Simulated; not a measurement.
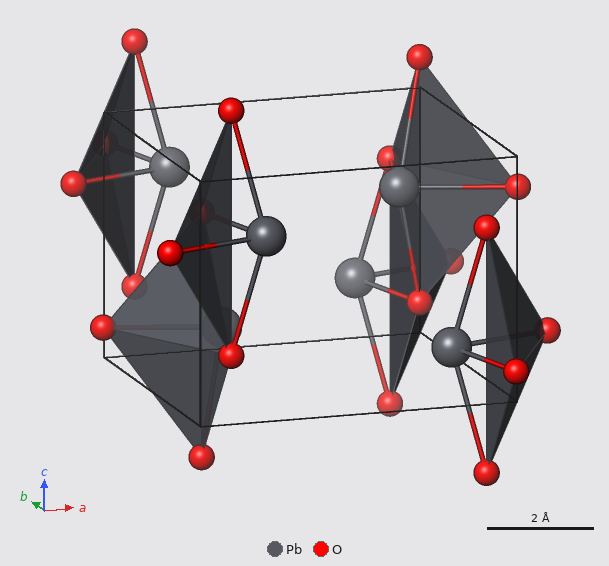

The crystal in a polyhedral representation, seen slightly off an axis. The edges of the conventional unit cell are marked. A few atoms beyond the faces are included.

PbO, space group Pbcm (No. 57), a = 6.35 Å, b = 5.80 Å, c = 4.81 Å, α = 90.00°, β = 90.00°, γ = 90.00°.

Results below were computed with an electronic-structure code, DFT PBE, scalar-relativistic, plane waves, PAW; the settings were plane waves up to 420 eV, a 4×6×6 k-point grid, Gaussian smearing of 0.02 eV, no spin polarisation.

Does it come out as a metal, or with a gap?

A semiconductor at this level, with a gap of 2.29 eV on the k-mesh (the true edges may lie between mesh points, so the gap can be somewhat smaller).

The cell started as a structure listed in the Materials Project. Atoms and cell were optimised with the program, DFT PBE, scalar-relativistic, plane waves, PAW.

Run time: the PBE cell relaxation behind this (8 atoms in its input) needed 35 s of wall time on one thread of Intel Xeon 6975P-C (Granite Rapids), with a peak memory of 0.63 GiB. The host was shared with other jobs. The program was a development build.
